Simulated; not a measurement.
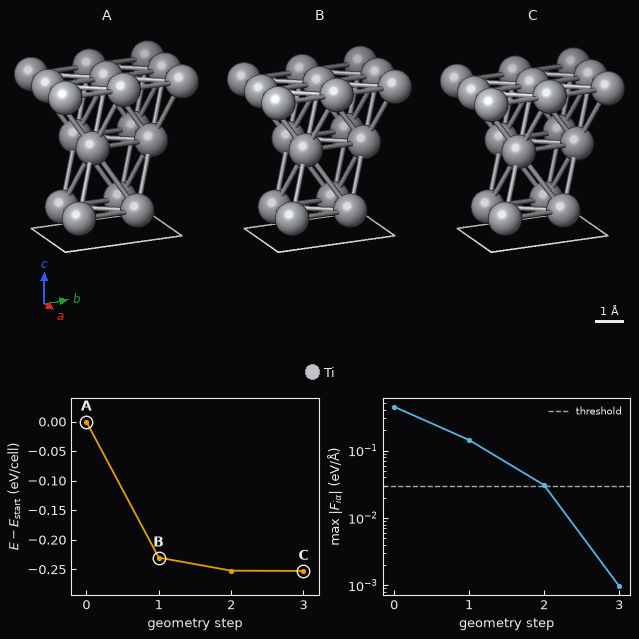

Frames of a constrained relaxation of a slab of composition Ti (cut from the Fm-3m phase), marked on the history of the run. Style: ball-and-stick. Shown: the cell of the calculation, outlined in the plane, without the vacuum, slightly off an axis.

Case: clean slab, lower planes held. The slab is the (1 1 1) face of Ti. 4 atoms are held fixed.

The calculation used DFT PBE, scalar-relativistic, plane waves, PAW.

Input file:
```yaml
crystal:
  lattice:
    - [5.8152957309, 0.0, 0.0]
    - [-2.9076478655, 5.0361938335, 0.0]
    - [0.0, 0.0, 20.7481690814]
  atoms:
    - { symbol: Ti, position: [0.3333333333, 0.1666666667, 0.3855761908] }
    - { symbol: Ti, position: [0.3333333333, 0.6666666667, 0.3855761908] }
    - { symbol: Ti, position: [0.8333333333, 0.1666666667, 0.3855761908] }
    - { symbol: Ti, position: [0.8333333333, 0.6666666667, 0.3855761908] }
    - { symbol: Ti, position: [0.6666666667, 0.3333333333, 0.5] }
    - { symbol: Ti, position: [0.6666666667, 0.8333333333, 0.5] }
    - { symbol: Ti, position: [0.1666666667, 0.3333333333, 0.5] }
    - { symbol: Ti, position: [0.1666666667, 0.8333333333, 0.5] }
    - { symbol: Ti, position: [0.0, 0.5, 0.6144238092] }
    - { symbol: Ti, position: [0.0, 0.0, 0.6144238092] }
    - { symbol: Ti, position: [0.5, 0.5, 0.6144238092] }
    - { symbol: Ti, position: [0.5, 0.0, 0.6144238092] }
basis:
  ecutwfc: 420
kpoints:
  mp_grid: { grid: [4, 4, 1] }
hamiltonian:
  xc: pbe
scf:
  occupations: { method: gaussian, width: 0.1 }
output:
  forces: true
  eigenvalues: true
  write_density: true
  write_potential: true
  elf: true
  volumetric_format: npy
relax:
  adjacent_minimum: "off"
  f_tol: 0.03
  max_steps: 70
  constraints: [{ sites: [0, 1, 2, 3] }]
efield:
  axis: 3
  dipole_correction: true
  ramp_width: 0.04
```

Command:
```bash
dft run input.yaml --threads 4 --pin off --max-ram 10240MiB --backend cpu --events-out ev --progress --plain --runs-dir out
```

**What happens along the run?**

Over 3 geometry steps the energy falls by 0.253 eV per cell of the calculation. Largest force component: 0.45 eV/Å at the start, 0.00098 eV/Å at the end. The largest moves, 0.26 Å, are those of Ti9, Ti10, Ti11 and Ti12. Ti9 goes along the normal (−c). The lattice vectors keep their values. Near-neighbour distances that change, for instance: Ti1–Ti5 2.908 → 2.804 Å. From step 0 to 1: Ti atoms move most (0.20 Å), energy −0.230 eV per cell of the calculation. From step 1 to 3: Ti atoms move most (0.06 Å), energy −22.6 meV per cell of the calculation.

```tsv
step	E − E(0), meV/atom	largest force component, eV/Å
0	0.00	0.4471
1	-19.17	0.1436
2	-21.01	0.0308
3	-21.06	0.0010
```

Timing: a run of the PBE relaxation behind this (12 atoms in its input) took 28 s of wall time on 4 threads of Arm Neoverse V1, with a peak memory of 1.1 GiB. The host was shared, so the time is rough. The program was a development build.
